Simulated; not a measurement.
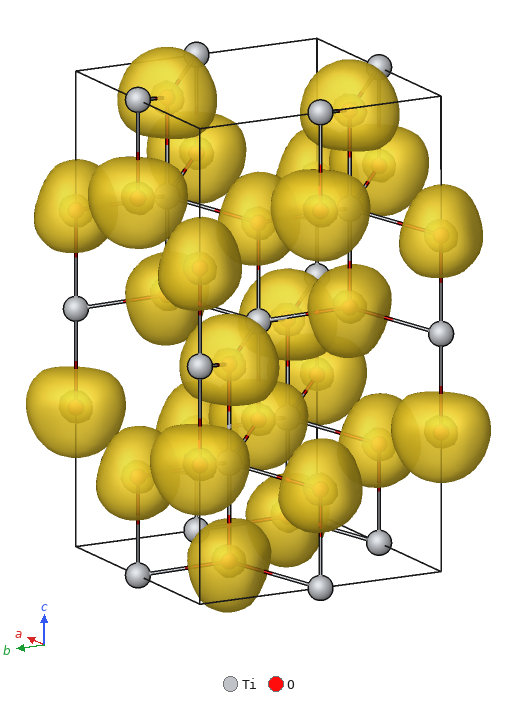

Figure 1: TiO₂. Isosurface of the electron localisation function at 0.65 (yellow), seen at an oblique angle. Only the valence region is drawn (cores and ρ < 0.01 e/Å³ removed). Sticks mark near contacts.

Space group Fddd (the run itself found C2/c); a structure from a database of computed crystals, not necessarily the ambient phase; changed on purpose from its base cell (strain -0.0450 x Voigt [1, 0, 0, 0, 0, 0], atoms carried along); computed pressure about 11 GPa in this cell; computed without spin polarisation.

Level of theory: DFT r2SCAN, scalar-relativistic, plane waves, PAW.

Core electrons are frozen (PAW), and the valence fields are smoothed inside the atomic spheres.

```cif
data_structure
_symmetry_space_group_name_H-M 'P 1'
_symmetry_Int_Tables_number 1
_cell_length_a 5.1021
_cell_length_b 5.3425
_cell_length_c 9.5840
_cell_angle_alpha 90.000
_cell_angle_beta 90.044
_cell_angle_gamma 90.000
_cell_volume 261.24
loop_
_atom_site_label
_atom_site_type_symbol
_atom_site_fract_x
_atom_site_fract_y
_atom_site_fract_z
_atom_site_occupancy
Ti1 Ti 0.24997 0.74997 0.25003 1
Ti2 Ti 0.74997 0.24997 0.25003 1
Ti3 Ti 0.24997 0.24997 0.75003 1
Ti4 Ti 0.74997 0.74997 0.75003 1
Ti5 Ti 0.99997 0.49992 0.00003 1
Ti6 Ti 0.49997 0.99992 0.00003 1
Ti7 Ti 0.99997 0.99992 0.50003 1
Ti8 Ti 0.49997 0.49992 0.50003 1
O1 O 0.24997 0.74993 0.45730 1
O2 O 0.74997 0.24993 0.45730 1
O3 O 0.24997 0.24993 0.95730 1
O4 O 0.74997 0.74993 0.95730 1
O5 O 0.99998 0.99997 0.29275 1
O6 O 0.49998 0.49997 0.29275 1
O7 O 0.99998 0.49997 0.79275 1
O8 O 0.49998 0.99997 0.79275 1
O9 O 0.24998 0.74993 0.04275 1
O10 O 0.74998 0.24993 0.04275 1
O11 O 0.24998 0.24993 0.54275 1
O12 O 0.74998 0.74993 0.54275 1
O13 O 0.99997 0.49997 0.20730 1
O14 O 0.49997 0.99997 0.20730 1
O15 O 0.99997 0.99997 0.70730 1
O16 O 0.49997 0.49997 0.70730 1
```

Where are the electrons localised?

At this value the surface marks out 16 regions wrapped around O (the valence shell of each), counted in one cell of 24 atoms. Any copies at cell faces, edges or corners count once. Along the contacts the grid gives the following. Ti–O (1.89 Å): the ELF peaks at about 0.85 in the valence shell of O, 0.6 Å from its nucleus, and is about 0.25 at the midpoint; no localised pair shows between them. Ti–O (1.99 Å): the ELF peaks at about 0.85 in the valence shell of O, 0.6 Å from its nucleus, and is about 0.20 at the midpoint: no shared electron pair shows on this line.

The r2SCAN single point behind this (6 atoms in its input) needed 45 s of wall time on one thread of Intel Xeon at 2.5 GHz (Skylake/Cascade Lake), with a peak memory of 0.55 GiB. Launch command: `dft run input.yaml --threads 1 --pin off --max-ram 2560MiB --backend cpu --events-out ev --progress --plain --runs-dir out`. The host was shared with other jobs. The program was a development build.
